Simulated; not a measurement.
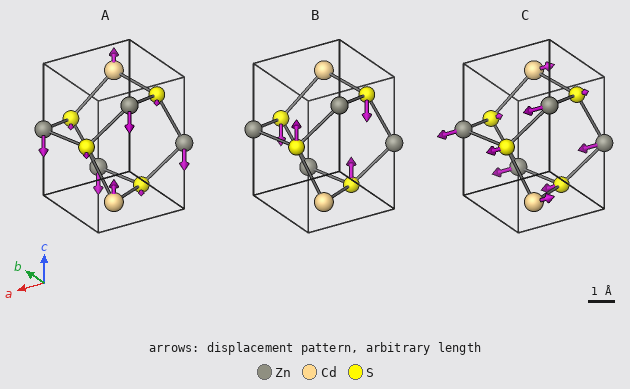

Modes of solid ZnCdS$_{2}$, space group P-4m2 (No. 115), at the zone centre (one member of each degenerate set). Displacements are drawn as purple arrows; their common scale and sign are arbitrary. Style: ball-and-stick. Shown: the cell of the calculation, from a free direction.

All numbers below come from an electronic-structure code, DFT PBE, scalar-relativistic, plane waves, PAW.

Frequencies are those without the non-analytic (LO–TO) term.

Which are infrared-active and which Raman-active?

A is B₂, infrared- and Raman-active by symmetry (172 cm⁻¹). B is A₁, Raman-active by symmetry (291 cm⁻¹). C is E, infrared- and Raman-active by symmetry (69 cm⁻¹).

Time and hardware: the PBE phonon run behind this took 22 min of wall time on one thread of Arm Neoverse V2, with a peak memory of 1.9 GiB. The host was shared, so the time is rough. The program was a development build.
